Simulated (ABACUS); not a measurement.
# Single-point calculation, with input and output: Co (part 1 of 2)

System: Co (4 atoms in the cell).
Method: Kohn-Sham DFT of a periodic cell, PBE, PseudoDojo NC SR 0.4.1 PBE standard, no spin polarisation (ABACUS 3.10.1).

The structure derives from a Materials Project entry. It belongs to a series of runs on one base structure; here: magnetic_order = no spin.

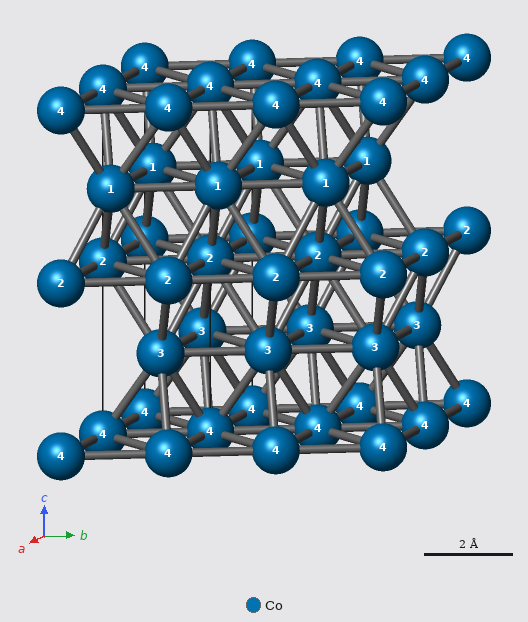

Fig. 1: The structure as given in the input (ball-and-stick view of the cell of the calculation, repeated 2 × 3 × 1, seen slightly off an axis; atoms are numbered from 1 in the order of the input). An atom can appear more than once, as a periodic image.

### Key numbers

| quantity | value |
| --- | --- |
| outcome | converged |
| space group (tolerance 0.01 Å) | P6₃/mmc (194) |
| electrons treated | 68 |
| free energy | −16656.3639 eV |
| Fermi energy | 19.440 eV |
| gap on the k-point mesh | none (metallic) |
| pressure | −8.25 GPa |
| largest force (length of the vector) | under 0.001 eV/Å |
| hardware | 4 threads of Intel Xeon (Sapphire Rapids), 64 GiB of memory available, shared host |
| wall time | 17 s (CPU time 69 s) |
| peak memory | 0.56 GiB |

### Remarks

Points of doubt noted for this run: home made orbitals. The run has no spin polarisation, so a magnetic state may lie lower. The cell is under a tension of 8.3 GPa at this level, so it is not at its equilibrium volume.

### The input
```
INPUT_PARAMETERS
suffix              Co
calculation         scf
basis_type          lcao
pseudo_dir          ./
orbital_dir         ./
symmetry            1
dft_functional      pbe
ecutwfc             100
pseudo_rcut         7
nspin               1
nbands              41
ks_solver           genelpa
smearing_method     fd
smearing_sigma      0.00367493
scf_thr             1e-07
scf_nmax            100
mixing_type         broyden
mixing_beta         0.7
cal_force           1
cal_stress          1
out_mul             1
```

### File STRU
```
ATOMIC_SPECIES
Co 58.9332 Co.upf

NUMERICAL_ORBITAL
Co_confined-atom_7au_3s2p2d1f.orb

LATTICE_CONSTANT
1.8897261246

LATTICE_VECTORS
2.4705617809 0.0000000000 0.0000000000
-1.2352808905 2.1395692639 0.0000000000
0.0000000000 0.0000000000 8.0882338000

ATOMIC_POSITIONS
Cartesian

Co
0.0
4
1.2352808906 0.7131897546 6.0661753500 1 1 1
0.0000000000 0.0000000000 4.0441169000 1 1 1
-0.0000000002 1.4263795093 2.0220584500 1 1 1
0.0000000000 0.0000000000 0.0000000000 1 1 1
```

### File KPT
```
K_POINTS
0
Gamma
7 7 2 0 0 0
```

Run as:
```bash
OMP_NUM_THREADS=1 mpirun -np 4 abacus > log
```

### What the program printed
```
ABACUS v3.10.1

               Atomic-orbital Based Ab-initio Computation at UStc

 ------------------------------------------------------------------------------------

 READING GENERAL INFORMATION
                           global_out_dir = OUT.Co/
                           global_in_card = INPUT
                               pseudo_dir = ./
                              orbital_dir = ./
                                    DSIZE = 4
                                    GSIZE = 1

 READING UNITCELL INFORMATION
                                    ntype = 1
                  lattice constant (Bohr) = 1.88973
              lattice constant (Angstrom) = 1

 READING ATOM TYPE 1
                               atom label = Co
                      L=0, number of zeta = 3
                      L=1, number of zeta = 2
                      L=2, number of zeta = 2
                      L=3, number of zeta = 1
             number of atom for this type = 4

                        TOTAL ATOM NUMBER = 4
CARTESIAN COORDINATES ( UNIT =       1.889726124600 Bohr ).
    atom                   x                   y                   z     mag                  vx                  vy                  vz
tauc_Co1            1.2352808906        0.7131897546        6.0661753500  0.0000        0.0000000000        0.0000000000        0.0000000000
tauc_Co2            0.0000000000        0.0000000000        4.0441169000  0.0000        0.0000000000        0.0000000000        0.0000000000
tauc_Co3           -0.0000000002        1.4263795093        2.0220584500  0.0000        0.0000000000        0.0000000000        0.0000000000
tauc_Co4            0.0000000000        0.0000000000        0.0000000000  0.0000        0.0000000000        0.0000000000        0.0000000000

                          Volume (Bohr^3) = 288.518
                             Volume (A^3) = 42.7539

 Lattice vectors: (Cartesian coordinate: in unit of a_0)
             +2.47056                  +0                  +0
             -1.23528            +2.13957                  +0
                   +0                  +0            +8.08823
 Reciprocal vectors: (Cartesian coordinate: in unit of 2 pi/a_0)
            +0.404766           +0.233692                  -0
                   -0           +0.467384                  -0
                   +0                  -0           +0.123636
 The esolver type has been set to : ksdft_lcao

                PAO radial cut off (Bohr) = 7

 Read in pseudopotential file is Co.upf
                     pseudopotential type = NC
          exchange-correlation functional = PBE
                 nonlocal core correction = 1
                        valence electrons = 17
                                     lmax = 2
                           number of zeta = 4
                     number of projectors = 6
                           L of projector = 0
                           L of projector = 0
                           L of projector = 1
                           L of projector = 1
                           L of projector = 2
                           L of projector = 2
     initial pseudo atomic orbital number = 40

 SETUP THE ELECTRONS NUMBER
            electron number of element Co = 17
      total electron number of element Co = 68
            AUTOSET number of electrons:  = 68
                           occupied bands = 34
                                   NLOCAL = 104
                                   NBANDS = 41
                                   NBANDS = 41
                                   NLOCAL = 104

%%%%%%%%%%%%%%%%%%%%%%%%%%%%%%%%%%%%%%%%%%%%%%%%%%%%%%%%%%%%%%%%%%%%%%%%%%%%%%%%%%%%%%%%%%%%%%%%%%%%%%%%%%
 Warning: the number of valence electrons in pseudopotential > 9 for Co: [Ar] 3d7 4s2
 Pseudopotentials with additional electrons can yield (more) accurate outcomes, but may be less efficient.
 If you're confident that your chosen pseudopotential is appropriate, you can safely ignore this warning.
%%%%%%%%%%%%%%%%%%%%%%%%%%%%%%%%%%%%%%%%%%%%%%%%%%%%%%%%%%%%%%%%%%%%%%%%%%%%%%%%%%%%%%%%%%%%%%%%%%%%%%%%%%

 SETUP THE PLANE WAVE BASIS
 energy cutoff for charge/potential (unit:Ry) = 400
            fft grid for charge/potential = [ 30, 30, 100 ]
                        fft grid division = [ 5, 5, 5 ]
        big fft grid for charge/potential = [ 6, 6, 20 ]
                                     nbxx = 180
                                     nrxx = 22500

 SETUP PLANE WAVES FOR CHARGE/POTENTIAL
                    number of plane waves = 38923
                         number of sticks = 595

 PARALLEL PW FOR CHARGE/POTENTIAL
     PROC   COLUMNS(POT)             PW
        1            149           9729
        2            149           9733
        3            149           9737
        4            148           9724
 --------------- sum -------------------
        4            595          38923
                            number of |g| = 1851
                                  max |g| = 36.1812
                                  min |g| = 0.218448

----------- Double Check Mixing Parameters Begin ------------
mixing_type: broyden
mixing_beta: 0.7
mixing_gg0: 1
mixing_gg0_min: 0.1
mixing_ndim: 8
----------- Double Check Mixing Parameters End ------------

 LATTICE VECTORS: (CARTESIAN COORDINATE: IN UNIT OF A0)
             +2.47056                  +0                  +0
             -1.23528            +2.13957                  +0
                   +0                  +0            +8.08823
                       right hand lattice = 1
                                   NORM_A = 2.47056
                                   NORM_B = 2.47056
                                   NORM_C = 8.08823
                           ALPHA (DEGREE) = 90
                           BETA  (DEGREE) = 90
                           GAMMA (DEGREE) = 120

 The lattice vectors have been changed (STRU_SIMPLE.cif)

(for optimal symmetric configuration:)
                             BRAVAIS TYPE = 4
                     BRAVAIS LATTICE NAME = 04. Hexagonal cell
                                    ibrav = 4
                                    IBRAV = 4
                                  BRAVAIS = HEXAGONAL CELL
                       LATTICE CONSTANT A = 2.47056
                                C/A RATIO = 3.27384
Original cell was already a primitive cell.
                        ROTATION MATRICES = 24
              PURE POINT GROUP OPERATIONS = 12
                   SPACE GROUP OPERATIONS = 24
                                       C2 = 3
                                       C3 = 2
                                       C4 = 0
                                       C6 = 0
                                       S1 = 3
                                       S3 = 0
                                       S4 = 0
                                       S6 = 2
                              POINT GROUP = D_3d
                                       C2 = 7
                                       C3 = 2
                                       C4 = 0
                                       C6 = 2
                                       S1 = 7
                                       S3 = 2
                                       S4 = 0
                                       S6 = 2
               POINT GROUP IN SPACE GROUP = D_6h

 SETUP K-POINTS
                                    nspin = 1
                   Input type of k points = Monkhorst-Pack(Gamma)
                                   nkstot = 98
                       right hand lattice = 1
(for reciprocal lattice: )
                             BRAVAIS TYPE = 4
                     BRAVAIS LATTICE NAME = 04. Hexagonal cell
                                    ibrav = 4
                       right hand lattice = 1
(for k-lattice: )
                             BRAVAIS TYPE = 4
                     BRAVAIS LATTICE NAME = 04. Hexagonal cell
                                    ibrav = 4
                       right hand lattice = 1
                        ROTATION MATRICES = 24
                               nkstot_ibz = 16
K-POINTS REDUCTION ACCORDING TO SYMMETRY
     IBZ    DIRECT_X    DIRECT_Y    DIRECT_Z  WEIGHT  ibz2bz
       1  0.00000000  0.00000000  0.00000000  0.0102       0
       2 -0.14285714  0.14285714  0.00000000  0.0612       1
       3 -0.28571429  0.28571429  0.00000000  0.0612       2
       4 -0.42857143  0.42857143  0.00000000  0.0612       3
       5 -0.14285714  0.28571429  0.00000000  0.0612       8
       6 -0.28571429  0.42857143  0.00000000  0.1224       9
       7  0.42857143  0.42857143  0.00000000  0.0612      10
       8  0.42857143  0.28571429  0.00000000  0.0612      16
       9  0.00000000  0.00000000  0.50000000  0.0102      49
      10 -0.14285714  0.14285714  0.50000000  0.0612      50
      11 -0.28571429  0.28571429  0.50000000  0.0612      51
      12 -0.42857143  0.42857143  0.50000000  0.0612      52
      13 -0.14285714  0.28571429  0.50000000  0.0612      57
      14 -0.28571429  0.42857143  0.50000000  0.1224      58
      15  0.42857143  0.42857143  0.50000000  0.0612      59
      16  0.42857143  0.28571429  0.50000000  0.0612      65

                               nkstot now = 16
[... K-POINTS DIRECT COORDINATES: 16 rows ...]

           k-point number in this process = 16
       minimum distributed K point number = 16
[... stars of the k points ...]

[... K-POINTS CARTESIAN COORDINATES: 16 rows ...]

[... K-POINTS DIRECT COORDINATES: 16 rows ...]

 SETUP PLANE WAVES FOR WAVE FUNCTIONS
     energy cutoff for wavefunc (unit:Ry) = 100
              fft grid for wave functions = [ 30, 30, 100 ]
                    number of plane waves = 6805
                         number of sticks = 187

 PARALLEL PW FOR WAVE FUNCTIONS
     PROC   COLUMNS(POT)             PW
        1             46           1694
        2             47           1701
        3             47           1705
        4             47           1705
 --------------- sum -------------------
        4            187           6805

 SET NONLOCAL PSEUDOPOTENTIAL PROJECTORS
 max number of nonlocal projetors among all species is 6

 -------------------------------------------
 SELF-CONSISTENT
 -------------------------------------------

 SETUP SEARCHING RADIUS FOR PROGRAM TO SEARCH ADJACENT ATOMS
                  longest orb rcut (Bohr) = 7
   longest nonlocal projector rcut (Bohr) = 1.7
                     search radius (Bohr) = 17.4
              searching radius is (Bohr)) = 17.4
         searching radius unit is (Bohr)) = 1.89
                         PeriodicBoundary = 1
                        Radius(unit:lat0) = 9.21
                                   glayer = [ 6, 6, 3 ]
                             glayer_minus = [ 5, 5, 2 ]

Find the coordinate range of the input atom(unit:lat0).
                                  min_tau = [ -18.5, -10.7, -16.2 ]
                                  max_tau = [ 19.8, 12.1, 22.2 ]
                                BoxNumber = [ 11, 11, 5 ]

 SETUP EXTENDED REAL SPACE GRID FOR GRID INTEGRATION
                          real space grid = [ 30, 30, 100 ]
                 big cell numbers in grid = [ 6, 6, 20 ]
             meshcell numbers in big cell = [ 5, 5, 5 ]
                        extended fft grid = [ 11, 11, 10 ]
                dimension of extened grid = [ 29, 29, 41 ]
                            UnitCellTotal = 75
              Atom number in sub-FFT-grid = 4
    Local orbitals number in sub-FFT-grid = 104
                                ParaV.nnr = 164944
                                 init_chg = atomic

 LCAO ALGORITHM --------------- ION=   1  ELEC=   1--------------------------------

 Density error is 0.019778408336
----------------------------------------------------------
     Energy           Rydberg                 eV
----------------------------------------------------------
 E_KohnSham     -1224.1928324631     -16655.9979722573
 E_Harris       -1230.8300419749     -16746.3018404381
 E_Fermi        1.4585627518         19.8447643144
----------------------------------------------------------

 LCAO ALGORITHM --------------- ION=   1  ELEC=   2--------------------------------

 Density error is 0.0230079130468
----------------------------------------------------------
     Energy           Rydberg                 eV
----------------------------------------------------------
 E_KohnSham     -1224.1926312804     -16655.9952350269
 E_Harris       -1215.6217577942     -16539.3825187770
 E_Fermi        1.3895191603         18.9053780604
----------------------------------------------------------

 LCAO ALGORITHM --------------- ION=   1  ELEC=   3--------------------------------

 Density error is 0.0310201303596
----------------------------------------------------------
     Energy           Rydberg                 eV
----------------------------------------------------------
 E_KohnSham     -1224.1569452959     -16655.5097022985
 E_Harris       -1225.9391481904     -16679.7578166552
 E_Fermi        1.4359555338         19.5371773345
----------------------------------------------------------

 LCAO ALGORITHM --------------- ION=   1  ELEC=   4--------------------------------

 Density error is 0.0322588191962
----------------------------------------------------------
     Energy           Rydberg                 eV
```
